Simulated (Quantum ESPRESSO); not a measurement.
## Run report: FeSi2, projected density-of-states run (part 1 of 3)

- system: FeSi2 (P4/mmm, 3 atoms in the cell)
- method: Kohn-Sham DFT of a periodic cell, PBEsol, DFT+U, GBRV 1.5 PBEsol, spin-polarised (Quantum ESPRESSO 7.5)

The structure derives from an entry of the Crystallography Open Database.

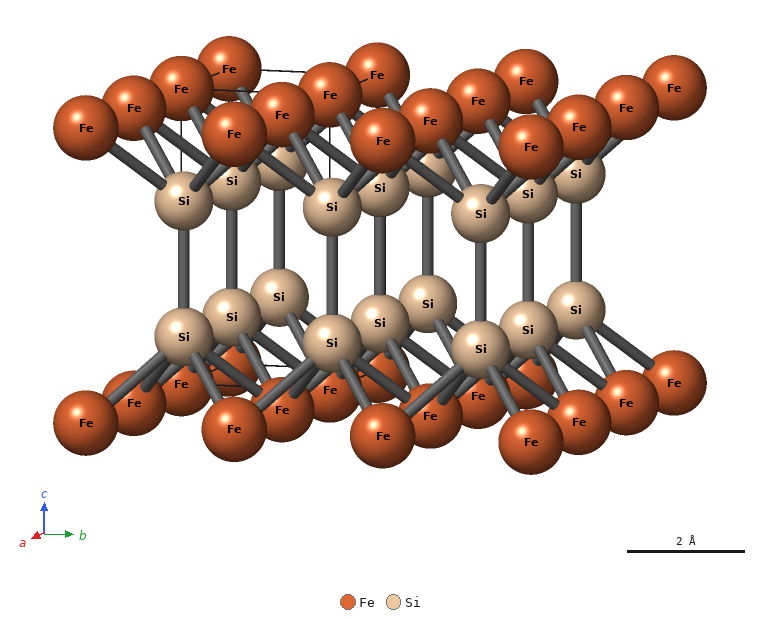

Figure 1. The structure as given in the input (ball-and-stick view of the cell of the calculation, repeated 3 × 3 × 1, seen slightly off an axis). Near neighbours in the crystal (not all of them lie inside the picture): Fe has 8 Si at 2.35 Å; Si has 4 Fe at 2.35 Å and 1 Si at 2.36 Å.

Input file:
```
&CONTROL
  calculation = 'scf'
  prefix = 'pwscf'
  outdir = './tmp'
  pseudo_dir = './pseudo'
  tprnfor = .true.
  tstress = .true.
  disk_io = 'low'
/
&SYSTEM
  ibrav = 0
  celldm(1) = 8
  nat = 3
  ntyp = 2
  ecutwfc = 56
  ecutrho = 448
  nbnd = 22
  occupations = 'smearing'
  smearing = 'fd'
  degauss = 0.00367493
  nspin = 2
  starting_magnetization(1) = 0.1875
  starting_magnetization(2) = 0
/
&ELECTRONS
  conv_thr = 6d-10
  electron_maxstep = 120
  mixing_beta = 0.3
/
ATOMIC_SPECIES
Fe    55.8450 fe_pbesol_v1.5.uspp.F.UPF
Si    28.0850 si_pbesol_v1.uspp.F.UPF
CELL_PARAMETERS alat
  0.6340031148119   0.0000000000000   0.0000000000000
  0.0000000000000   0.6340031148119   0.0000000000000
  0.0000000000000   0.0000000000000   1.2113144458851
ATOMIC_POSITIONS crystal
Fe     0.0000000000    0.0000000000    0.0000000000
Si     0.5000000000    0.5000000000    0.7300000000
Si     0.5000000000    0.5000000000    0.2700000000
K_POINTS automatic
8 8 4 0 0 0
HUBBARD {ortho-atomic}
U Fe-3d 6.0
```

File pp_density.in:
```
&INPUTPP
  prefix = 'pwscf'
  outdir = './tmp'
  filplot = 'density.dat'
  plot_num = 0
/
&PLOT
  nfile = 1
  filepp(1) = 'density.dat'
  iflag = 3
  output_format = 6
  fileout = 'density.cube'
/
```

File pp_potential.in:
```
&INPUTPP
  prefix = 'pwscf'
  outdir = './tmp'
  filplot = 'potential.dat'
  plot_num = 11
/
&PLOT
  nfile = 1
  filepp(1) = 'potential.dat'
  iflag = 3
  output_format = 6
  fileout = 'potential.cube'
/
```

File pp_spin.in:
```
&INPUTPP
  prefix = 'pwscf'
  outdir = './tmp'
  filplot = 'spin.dat'
  plot_num = 6
/
&PLOT
  nfile = 1
  filepp(1) = 'spin.dat'
  iflag = 3
  output_format = 6
  fileout = 'spin.cube'
/
```

File nscf.in:
```
&CONTROL
  calculation = 'nscf'
  prefix = 'pwscf'
  outdir = './tmp'
  pseudo_dir = './pseudo'
  disk_io = 'low'
/
&SYSTEM
  ibrav = 0
  celldm(1) = 8
  nat = 3
  ntyp = 2
  ecutwfc = 56
  ecutrho = 448
  nbnd = 22
  occupations = 'tetrahedra_opt'
  nspin = 2
  starting_magnetization(1) = 0.1875
  starting_magnetization(2) = 0
/
&ELECTRONS
  conv_thr = 1d-08
  electron_maxstep = 120
  mixing_beta = 0.3
  startingwfc = 'random'
/
ATOMIC_SPECIES
Fe    55.8450 fe_pbesol_v1.5.uspp.F.UPF
Si    28.0850 si_pbesol_v1.uspp.F.UPF
CELL_PARAMETERS alat
  0.6340031148119   0.0000000000000   0.0000000000000
  0.0000000000000   0.6340031148119   0.0000000000000
  0.0000000000000   0.0000000000000   1.2113144458851
ATOMIC_POSITIONS crystal
Fe     0.0000000000    0.0000000000    0.0000000000
Si     0.5000000000    0.5000000000    0.7300000000
Si     0.5000000000    0.5000000000    0.2700000000
K_POINTS automatic
12 12 6 0 0 0
HUBBARD {ortho-atomic}
U Fe-3d 6.0
```

File projwfc.in:
```
&PROJWFC
  prefix = 'pwscf'
  outdir = './tmp'
  filpdos = 'p'
  Emin = 0
  Emax = 25
  DeltaE = 0.05
/
```

Run on 2 threads of Intel Xeon (Sapphire Rapids), 32 GiB of memory available, shared host.

Launched with:
```bash
OMP_NUM_THREADS=1 mpirun -n 2 pw.x -nk 2 -in pw.in > pw.out
OMP_NUM_THREADS=1 mpirun -n 1 pp.x -in pp_density.in > pp_density.out
OMP_NUM_THREADS=1 mpirun -n 1 pp.x -in pp_potential.in > pp_potential.out
OMP_NUM_THREADS=1 mpirun -n 1 pp.x -in pp_spin.in > pp_spin.out
OMP_NUM_THREADS=1 mpirun -n 2 pw.x -nk 2 -in nscf.in > nscf.out
OMP_NUM_THREADS=1 mpirun -n 1 projwfc.x -in projwfc.in > projwfc.out
```

The program's output:
```
This program is part of the open-source Quantum ESPRESSO suite
     for quantum simulation of materials; please cite
         "P. Giannozzi et al., J. Phys.:Condens. Matter 21 395502 (2009);
         "P. Giannozzi et al., J. Phys.:Condens. Matter 29 465901 (2017);
         "P. Giannozzi et al., J. Chem. Phys. 152 154105 (2020);
          URL
     in publications or presentations arising from this work. More details at

     Message from routine setup:
     using ibrav=0 with symmetry is DISCOURAGED, use correct ibrav instead

     K-points division:     npool     =       2
     Subspace diagonalization in iterative solution of the eigenvalue problem:
     a serial algorithm will be used

     G-vector sticks info
     --------------------
     sticks:   dense  smooth     PW     G-vecs:    dense   smooth      PW
     Sum         917     457    145                39909    14039    2513

     Using Slab Decomposition

     bravais-lattice index     =            0
     lattice parameter (alat)  =       8.0000  a.u.
     unit-cell volume          =     249.2927 (a.u.)^3
     number of atoms/cell      =            3
     number of atomic types    =            2
     number of electrons       =        24.00
     number of Kohn-Sham states=           22
     kinetic-energy cutoff     =      56.0000  Ry
     charge density cutoff     =     448.0000  Ry
     scf convergence threshold =      6.0E-10
     mixing beta               =       0.3000
     number of iterations used =            8  plain     mixing
     Exchange-correlation= SLA  PW   PSX  PSC
                           (   1   4  10   8   0   0   0)
     Hubbard projectors: ortho-atomic
     Hubbard parameters of DFT+U (Dudarev formulation) in eV:
     U(Fe-3d) =  6.0000

     Internal variables: lda_plus_u =T, lda_plus_u_kind = 0

     Internal variables: orbital_resolved =F, hub_pot_fix =F, apply_U = F

     celldm(1)=   8.000000  celldm(2)=   0.000000  celldm(3)=   0.000000
     celldm(4)=   0.000000  celldm(5)=   0.000000  celldm(6)=   0.000000

     crystal axes: (cart. coord. in units of alat)
               a(1) = (   0.634003   0.000000   0.000000 )
               a(2) = (   0.000000   0.634003   0.000000 )
               a(3) = (   0.000000   0.000000   1.211314 )

     reciprocal axes: (cart. coord. in units 2 pi/alat)
               b(1) = (  1.577279  0.000000  0.000000 )
               b(2) = (  0.000000  1.577279  0.000000 )
               b(3) = (  0.000000  0.000000  0.825549 )

     PseudoPot. # 1 for Fe read from file:
     fe_pbesol_v1.5.uspp.F.UPF
     Pseudo is Ultrasoft + core correction, Zval = 16.0
     Generated by new atomic code, or converted to UPF format
     Using radial grid of  861 points,  6 beta functions with:
                l(1) =   0
                l(2) =   0
                l(3) =   1
                l(4) =   1
                l(5) =   2
                l(6) =   2
     Q(r) pseudized with  8 coefficients,  rinner =    1.000   1.000   1.000
                                                       1.000   1.000

     PseudoPot. # 2 for Si read from file:
     si_pbesol_v1.uspp.F.UPF
     Pseudo is Ultrasoft + core correction, Zval =  4.0
     Generated by new atomic code, or converted to UPF format
     Using radial grid of  899 points,  6 beta functions with:
                l(1) =   0
                l(2) =   0
                l(3) =   1
                l(4) =   1
                l(5) =   2
                l(6) =   2
     Q(r) pseudized with  8 coefficients,  rinner =    0.900   0.900   0.900
                                                       0.900   0.900

     atomic species   valence    mass     pseudopotential
     Fe               16.00    55.84500     Fe( 1.00)
     Si                4.00    28.08500     Si( 1.00)

     Starting magnetic structure
     atomic species   magnetization
     Fe              0.188
     Si              0.000

     16 Sym. Ops., with inversion, found

   Cartesian axes

     site n.     atom                  positions (alat units)
         1        Fe     tau(   1) = (   0.0000000   0.0000000   0.0000000  )
         2        Si     tau(   2) = (   0.3170016   0.3170016   0.8842595  )
         3        Si     tau(   3) = (   0.3170016   0.3170016   0.3270549  )

     number of k points=    45  Fermi-Dirac smearing, width (Ry)=  0.0037
                       cart. coord. in units 2pi/alat
        k(    1) = (   0.0000000   0.0000000   0.0000000), wk =   0.0039062
        k(    2) = (   0.0000000   0.0000000   0.2063874), wk =   0.0078125
        k(    3) = (   0.0000000   0.0000000  -0.4127747), wk =   0.0039062
        k(    4) = (   0.0000000   0.1971599   0.0000000), wk =   0.0156250
        k(    5) = (   0.0000000   0.1971599   0.2063874), wk =   0.0312500
        k(    6) = (   0.0000000   0.1971599  -0.4127747), wk =   0.0156250
        k(    7) = (   0.0000000   0.3943198   0.0000000), wk =   0.0156250
        k(    8) = (   0.0000000   0.3943198   0.2063874), wk =   0.0312500
        k(    9) = (   0.0000000   0.3943198  -0.4127747), wk =   0.0156250
        k(   10) = (   0.0000000   0.5914797   0.0000000), wk =   0.0156250
        k(   11) = (   0.0000000   0.5914797   0.2063874), wk =   0.0312500
        k(   12) = (   0.0000000   0.5914797  -0.4127747), wk =   0.0156250
        k(   13) = (   0.0000000  -0.7886397   0.0000000), wk =   0.0078125
        k(   14) = (   0.0000000  -0.7886397   0.2063874), wk =   0.0156250
        k(   15) = (   0.0000000  -0.7886397  -0.4127747), wk =   0.0078125
        k(   16) = (   0.1971599   0.1971599   0.0000000), wk =   0.0156250
        k(   17) = (   0.1971599   0.1971599   0.2063874), wk =   0.0312500
        k(   18) = (   0.1971599   0.1971599  -0.4127747), wk =   0.0156250
        k(   19) = (   0.1971599   0.3943198   0.0000000), wk =   0.0312500
        k(   20) = (   0.1971599   0.3943198   0.2063874), wk =   0.0625000
        k(   21) = (   0.1971599   0.3943198  -0.4127747), wk =   0.0312500
        k(   22) = (   0.1971599   0.5914797   0.0000000), wk =   0.0312500
        k(   23) = (   0.1971599   0.5914797   0.2063874), wk =   0.0625000
        k(   24) = (   0.1971599   0.5914797  -0.4127747), wk =   0.0312500
        k(   25) = (   0.1971599  -0.7886397   0.0000000), wk =   0.0156250
        k(   26) = (   0.1971599  -0.7886397   0.2063874), wk =   0.0312500
        k(   27) = (   0.1971599  -0.7886397  -0.4127747), wk =   0.0156250
        k(   28) = (   0.3943198   0.3943198   0.0000000), wk =   0.0156250
        k(   29) = (   0.3943198   0.3943198   0.2063874), wk =   0.0312500
        k(   30) = (   0.3943198   0.3943198  -0.4127747), wk =   0.0156250
        k(   31) = (   0.3943198   0.5914797   0.0000000), wk =   0.0312500
        k(   32) = (   0.3943198   0.5914797   0.2063874), wk =   0.0625000
        k(   33) = (   0.3943198   0.5914797  -0.4127747), wk =   0.0312500
        k(   34) = (   0.3943198  -0.7886397   0.0000000), wk =   0.0156250
        k(   35) = (   0.3943198  -0.7886397   0.2063874), wk =   0.0312500
        k(   36) = (   0.3943198  -0.7886397  -0.4127747), wk =   0.0156250
        k(   37) = (   0.5914797   0.5914797   0.0000000), wk =   0.0156250
        k(   38) = (   0.5914797   0.5914797   0.2063874), wk =   0.0312500
        k(   39) = (   0.5914797   0.5914797  -0.4127747), wk =   0.0156250
        k(   40) = (   0.5914797  -0.7886397   0.0000000), wk =   0.0156250
        k(   41) = (   0.5914797  -0.7886397   0.2063874), wk =   0.0312500
        k(   42) = (   0.5914797  -0.7886397  -0.4127747), wk =   0.0156250
        k(   43) = (  -0.7886397  -0.7886397   0.0000000), wk =   0.0039062
        k(   44) = (  -0.7886397  -0.7886397   0.2063874), wk =   0.0078125
        k(   45) = (  -0.7886397  -0.7886397  -0.4127747), wk =   0.0039062

     Dense  grid:    39909 G-vectors     FFT dimensions: (  36,  36,  72)

     Smooth grid:    14039 G-vectors     FFT dimensions: (  25,  25,  48)

     Check: negative core charge=   -0.000013
     Generating pointlists ...
     new r_m :   0.2289 (alat units)  1.8313 (a.u.) for type    1
     new r_m :   0.2289 (alat units)  1.8313 (a.u.) for type    2

     Initial potential from superposition of free atoms

     starting charge      22.9987, renormalised to      24.0000

     STARTING HUBBARD OCCUPATIONS:

     =================== HUBBARD OCCUPATIONS ===================
     ------------------------ ATOM    1 ------------------------
     Tr[ns(  1)] (up, down, total) =   5.00000  0.00000  5.00000
     Atomic magnetic moment for atom   1 =   5.00000
     SPIN  1
     eigenvalues:
       1.000  1.000  1.000  1.000  1.000
     eigenvectors (columns):
       1.000  0.000  0.000  0.000  0.000
       0.000  1.000  0.000  0.000  0.000
       0.000  0.000  1.000  0.000  0.000
       0.000  0.000  0.000  1.000  0.000
       0.000  0.000  0.000  0.000  1.000
     occupation matrix ns (before diag.):
       1.000  0.000  0.000  0.000  0.000
       0.000  1.000  0.000  0.000  0.000
       0.000  0.000  1.000  0.000  0.000
       0.000  0.000  0.000  1.000  0.000
       0.000  0.000  0.000  0.000  1.000
     SPIN  2
     eigenvalues:
       0.000  0.000  0.000  0.000  0.000
     eigenvectors (columns):
       1.000  0.000  0.000  0.000  0.000
       0.000  1.000  0.000  0.000  0.000
       0.000  0.000  1.000  0.000  0.000
       0.000  0.000  0.000  1.000  0.000
       0.000  0.000  0.000  0.000  1.000
     occupation matrix ns (before diag.):
       0.000  0.000  0.000  0.000  0.000
       0.000  0.000  0.000  0.000  0.000
       0.000  0.000  0.000  0.000  0.000
       0.000  0.000  0.000  0.000  0.000
       0.000  0.000  0.000  0.000  0.000

     Number of occupied Hubbard levels =    5.0000

     Atomic wfc used for Hubbard projectors are orthogonalized

     Starting wfcs are   21 randomized atomic wfcs +    1 random wfcs

     Self-consistent Calculation

     iteration #  1     ecut=    56.00 Ry     beta= 0.30
     Davidson diagonalization with overlap
     ethr =  1.00E-02,  avg # of iterations =  5.3

     =================== HUBBARD OCCUPATIONS ===================
     ------------------------ ATOM    1 ------------------------
     Tr[ns(  1)] (up, down, total) =   4.51908  1.12454  5.64362
     Atomic magnetic moment for atom   1 =   3.39454
     SPIN  1
     eigenvalues:
       0.866  0.897  0.897  0.918  0.941
     eigenvectors (columns):
      -0.000  0.000  0.000  1.000  0.000
      -0.000  0.595  0.804 -0.000  0.000
      -0.000  0.804 -0.595 -0.000  0.000
       0.000 -0.000 -0.000 -0.000  1.000
       1.000  0.000 -0.000  0.000 -0.000
     occupation matrix ns (before diag.):
       0.918 -0.000 -0.000  0.000  0.000
      -0.000  0.897 -0.000  0.000  0.000
      -0.000 -0.000  0.897  0.000  0.000
       0.000  0.000  0.000  0.941 -0.000
       0.000  0.000  0.000 -0.000  0.866
     SPIN  2
     eigenvalues:
       0.195  0.195  0.241  0.244  0.250
     eigenvectors (columns):
      -0.000 -0.000 -0.000  1.000  0.000
      -0.646 -0.764  0.000 -0.000  0.000
      -0.764  0.646  0.000 -0.000  0.000
       0.000  0.000  1.000  0.000 -0.000
       0.000 -0.000  0.000 -0.000  1.000
     occupation matrix ns (before diag.):
       0.244 -0.000 -0.000  0.000  0.000
      -0.000  0.195 -0.000  0.000  0.000
      -0.000 -0.000  0.195  0.000  0.000
       0.000  0.000  0.000  0.241 -0.000
       0.000  0.000  0.000 -0.000  0.250

     Number of occupied Hubbard levels =    5.6436

     total energy              =    -268.66244466 Ry
     estimated scf accuracy    <       0.89927299 Ry

     total magnetization       =     2.88 Bohr mag/cell
     absolute magnetization    =     3.66 Bohr mag/cell

     iteration #  2     ecut=    56.00 Ry     beta= 0.30
     Davidson diagonalization with overlap
     ethr =  3.75E-03,  avg # of iterations =  2.2

     total energy              =    -268.82076170 Ry
     estimated scf accuracy    <       1.80196624 Ry

     total magnetization       =     1.46 Bohr mag/cell
     absolute magnetization    =     2.17 Bohr mag/cell

     iteration #  3     ecut=    56.00 Ry     beta= 0.30
     Davidson diagonalization with overlap
     ethr =  3.75E-03,  avg # of iterations =  1.1

     total energy              =    -268.96589054 Ry
     estimated scf accuracy    <       0.07176356 Ry

     total magnetization       =     2.10 Bohr mag/cell
     absolute magnetization    =     2.89 Bohr mag/cell

     iteration #  4     ecut=    56.00 Ry     beta= 0.30
     Davidson diagonalization with overlap
     ethr =  2.99E-04,  avg # of iterations =  1.7

     total energy              =    -268.99017004 Ry
     estimated scf accuracy    <       0.03936459 Ry

     total magnetization       =     2.04 Bohr mag/cell
     absolute magnetization    =     2.81 Bohr mag/cell

     iteration #  5     ecut=    56.00 Ry     beta= 0.30
     Davidson diagonalization with overlap
     ethr =  1.64E-04,  avg # of iterations =  1.0

     total energy              =    -268.99900627 Ry
     estimated scf accuracy    <       0.02134168 Ry

     total magnetization       =     1.90 Bohr mag/cell
     absolute magnetization    =     2.68 Bohr mag/cell

     iteration #  6     ecut=    56.00 Ry     beta= 0.30
     Davidson diagonalization with overlap
     ethr =  8.89E-05,  avg # of iterations =  1.0

     total energy              =    -269.00703044 Ry
     estimated scf accuracy    <       0.01946178 Ry

     total magnetization       =     1.90 Bohr mag/cell
     absolute magnetization    =     2.67 Bohr mag/cell

     iteration #  7     ecut=    56.00 Ry     beta= 0.30
     Davidson diagonalization with overlap
     ethr =  8.11E-05,  avg # of iterations =  1.3

     total energy              =    -269.01233380 Ry
     estimated scf accuracy    <       0.00493250 Ry

     total magnetization       =     1.91 Bohr mag/cell
     absolute magnetization    =     2.59 Bohr mag/cell

     iteration #  8     ecut=    56.00 Ry     beta= 0.30
     Davidson diagonalization with overlap
     ethr =  2.06E-05,  avg # of iterations =  2.0

     total energy              =    -269.01337085 Ry
     estimated scf accuracy    <       0.00251536 Ry

     total magnetization       =     1.90 Bohr mag/cell
     absolute magnetization    =     2.54 Bohr mag/cell
```

The Quantum ESPRESSO run behind this (3 atoms in its input) took 2.1 min of wall time on 2 MPI ranks of Intel Xeon Platinum 8488C (Sapphire Rapids). The machine was shared with other jobs.
